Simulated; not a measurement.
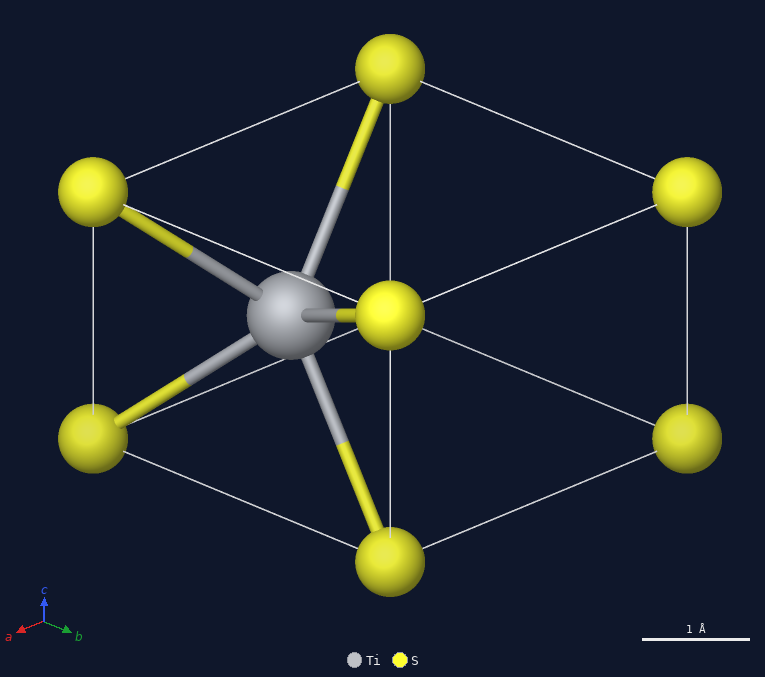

Drawn in the ball-and-stick manner and seen along [111]. Atoms at the boundary of the conventional unit cell (the box) are drawn once for each face, edge or corner they touch.

Cell dimensions are a = 3.214 Å, b = 3.214 Å, c = 3.323 Å, α = 90.00°, β = 90.00°, γ = 120.00°.

The composition is TiS.

Question: What are the neighbours of Ti?

Answer: Six S in a trigonal prismatic arrangement at about 2.5 Å. Some metal-metal contacts may not be counted.

Question: In how many dimensions do the bonds extend?

Answer: The bonds build a three-dimensional framework.

Provenance: a structure listed in the Materials Project. The cell was then strained or its atoms displaced on purpose. The program was used for an electronic-structure calculation on it.

Timing: the PBE single point behind this (2 atoms in its input) needed 4.6 s of wall time on one thread (processor not recorded). The program was a development build.
